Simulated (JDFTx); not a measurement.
# MgO: 7 runs along one coordinate

System: MgO (Fm-3m, 2 atoms in the cell).
Method: Kohn-Sham DFT of a periodic cell, PBEsol, PseudoDojo-SR-PBEsol-0.4.1-standard, no spin polarisation (JDFTx 1.7.0 (patched build)).

The 7 runs differ only in the geometry, by an even scaling of the cell at fixed fractional positions. The structure derives from a Materials Project entry.

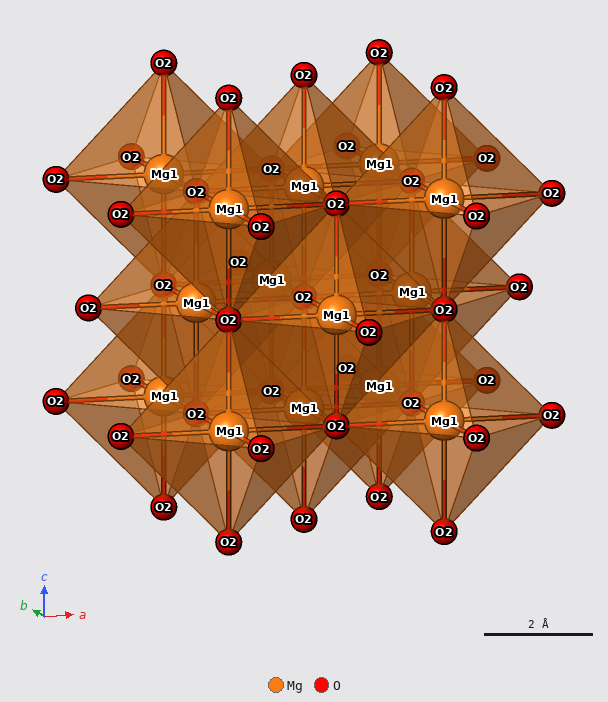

Figure 1. The structure of run 4 (polyhedral view of the cell 4 times as large as that of the calculation, set on its symmetry axes, seen slightly off an axis; polyhedra are completed across the faces of the cell; atoms are numbered from 1 in the order of the input). An atom can appear more than once, as a periodic image.

### Input of run 4
```
lattice \
    0.0000000000     3.9627583152     3.9627583152 \
    3.9627583152     0.0000000000     3.9627583152 \
    3.9627583152     3.9627583152     0.0000000000
coords-type Lattice
ion Mg     0.0000000000     0.0000000000     0.0000000000 1
ion O      0.5000000000     0.5000000000     0.5000000000 1

ion-species pseudo/Mg.upf
ion-species pseudo/O.upf
elec-cutoff 42 336
elec-ex-corr gga-PBEsol
kpoint-folding 11 11 11
elec-smearing Fermi 0.0018374661
elec-n-bands 14
electronic-SCF nIterations 100 energyDiffThreshold 1e-09
electronic-minimize nIterations 30 energyDiffThreshold 1e-7
forces-output-coords Cartesian

dump-name run.$VAR
dump End Ecomponents EigStats BandEigs Kpoints Forces Stress
```

Command:
```bash
jdftx -c 1 -i MgO.in -o MgO.out
```

Lattice vectors (Å) and fractional positions of run 4:
```
   0.000000    2.097001    2.097001
   2.097001    0.000000    2.097001
   2.097001    2.097001    0.000000
Mg  0.000000  0.000000  0.000000
O   0.500000  0.500000  0.500000
```

Run 6 differs from it as follows:
```diff
-    0.0000000000     3.9627583152     3.9627583152 \
-    3.9627583152     0.0000000000     3.9627583152 \
-    3.9627583152     3.9627583152     0.0000000000
+    0.0000000000     4.0149058520     4.0149058520 \
+    4.0149058520     0.0000000000     4.0149058520 \
+    4.0149058520     4.0149058520     0.0000000000
```

### Results, with one run withheld

| run | volume per atom (Å³) | free energy per atom, from the lowest run given (meV) | pressure (GPa) | gap on the mesh (eV) |
| --- | --- | --- | --- | --- |
| 1 | 8.668 | 28.00 | 13.95 | 5.43 |
| 2 | 8.853 | 14.37 | 9.64 | 5.20 |
| 3 | 9.037 | 5.47 | 5.76 | 4.99 |
| 4 | 9.221 | 0.81 | 2.25 | 4.79 |
| 5 | 9.406 | 0.00 | −0.93 | 4.60 |
| 6 | 9.590 | ? | ? | ? |
| 7 | 9.775 | 8.48 | −6.39 | 4.24 |

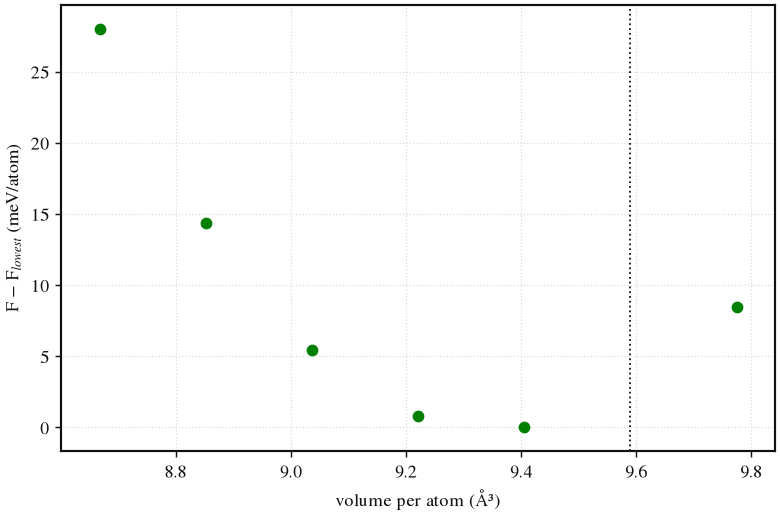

Figure 2. Free energy per atom of the runs given; the dotted line marks run 6.

Fit the runs given and predict run 6.

A cubic polynomial in V^(−2/3) (the Birch–Murnaghan form), fitted to the 6 runs given, misses them by at most 0.01 meV per atom. With x = V^(−2/3) − 0.22862 Å⁻², it reads F = 2.185 + 1379 x + 2.0406e+05 x² + 7148.3 x³ (meV per atom). At run 6 it gives 2.65 meV per atom, and the run itself gives 2.67. The slope of the fit gives a pressure −dF/dV of −3.72 GPa there, and the run prints −3.80 GPa. The two needn't agree exactly: the fit is approximate, and the printed stress carries an error of its own. The fit has its minimum at 9.355 Å³ per atom, where V d²F/dV² gives 158 GPa: the bulk modulus at this level, since symmetry fixes the shape and the positions. The gap on the mesh goes, without turning, from 5.43 eV in run 1 to 4.24 eV in run 7; run 6 has 4.41 eV. These are gaps of this functional on this mesh, which can miss the band edges; they aren't the measured gap.

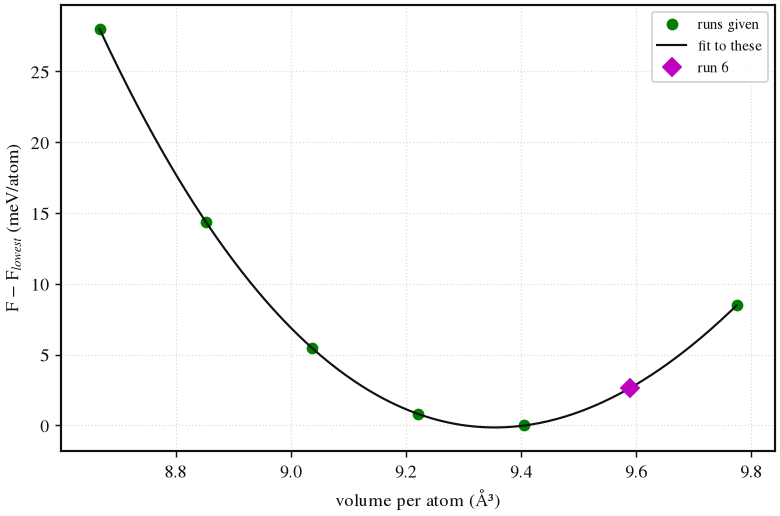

Figure 3. The fit and the withheld run.

### Some lines of the output (run 6)
```
[...]
unit cell volume = 129.436
     Etot =      -75.4120106423953871
        F =      -75.4120106423953871
	HOMO-LUMO gap: +0.162192
	Optical gap  : +0.162192 at state 0 ( [ +0.000000 +0.000000 +0.000000 ] spin 0 )
```

Cost: 7 timed runs behind this (PBEsol equation of state; inputs of 2 atoms) took 52 to 57 s of wall time each (median 54 s), on one thread of Intel Xeon Platinum 8259CL (Skylake/Cascade Lake). The hosts were shared with other jobs, which can slow a run.
